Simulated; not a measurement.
Input file:

```
crystal:
  lattice:
    - [3.03529135, 0.0, 0.0]
    - [0.0, -3.25982346, 0.0]
    - [-1.517645675, 1.62991173, -6.86264823]
  atoms:
    - { symbol: Ti, position: [0.31459786, 0.81459786, 0.62919572] }
    - { symbol: Ti, position: [0.68540214, 0.18540214, 0.37080428] }
    - { symbol: Ti, position: [0.0, 0.0, 0.0] }
    - { symbol: B, position: [0.1317835, 0.6317835, 0.263567] }
    - { symbol: B, position: [0.8682165, 0.3682165, 0.736433] }
    - { symbol: B, position: [0.56432551, 0.56432551, 0.12865102] }
    - { symbol: B, position: [0.43567449, 0.43567449, 0.87134898] }
basis:
  ecutwfc: 420
  fft_grid_basis: typed
kpoints:
  mp_grid: { grid: [12, 12, 12] }
hamiltonian:
  xc: pbe
  pseudopotentials: { kind: paw }
scf:
  occupations: { method: gaussian, width: 0.05 }
output:
  forces: true
  stress: true
  eigenvalues: true
  bader: true
  write_density: true
  volumetric_format: npy
  elf: true
```

Command:

```sh
dft run input.yaml --threads 2 --pin off --max-ram 4096MiB --backend cpu --events-out ev --progress --plain --runs-dir out
```

The picture shows the conventional cell (a = 3.04 Å, b = 3.26 Å, c = 13.73 Å, α = 90.00°, β = 90.00°, γ = 90.00°).

Space group Immm. The cell comes from a database of computed structures, not from a measurement.

All numbers below come from an electronic-structure code, DFT PBE, scalar-relativistic, plane waves, PAW.

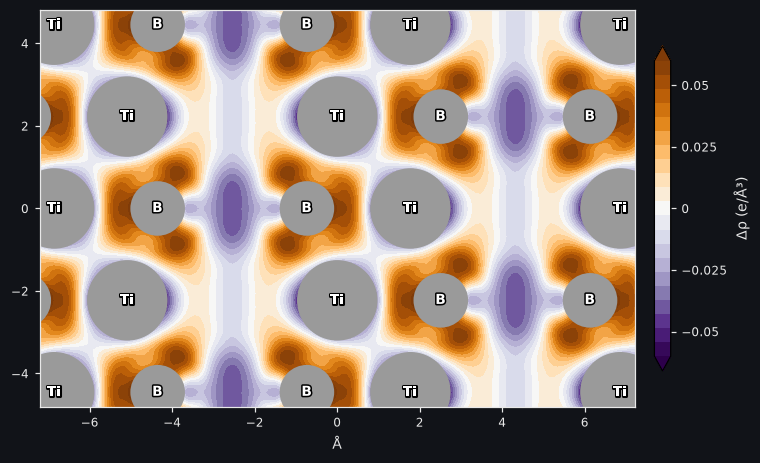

Ti₃B₄. Deformation density (self-consistent density less superposed neutral spherical atoms): a map on the (11̄0) plane of the conventional cell, with grey discs over the atomic cores. Cores are masked to 1.0 Å (Ti) and 0.7 Å (B).

In a PAW calculation such maps are meaningful between the atoms, not at the nuclei.

Where does charge go when the atoms form this crystal?

Answer. B–B (1.77 Å): Δρ is +0.15 e/Å³ at the midpoint, where it peaks: a build-up of bond charge (this contact isn't in the plane drawn).
- B–Ti (2.33 Å): Δρ is about zero at the midpoint (close to a masked core, so read it with care).
- Ti–Ti (2.85 Å): Δρ is about zero at the midpoint.
- Over the whole cell, outside the masked cores, the largest gain, 0.15 e/Å³, lies 0.9 Å from a boron nucleus, and the largest loss lies at the edge of the masked core of Ti.
- In all about 0.14 e an atom is rearranged against the free atoms.
- Bader charges: Ti +1.22 to +1.46 and B −1.16 to −0.79 e. Among metals such charges hang on how the charge between the atoms is shared out.

Cost: the run behind this (7 atoms in its input) needed 1.8 min of wall time on 2 threads of Arm Neoverse N1, with a peak memory of 0.66 GiB. The host was shared, and the program was a development build.
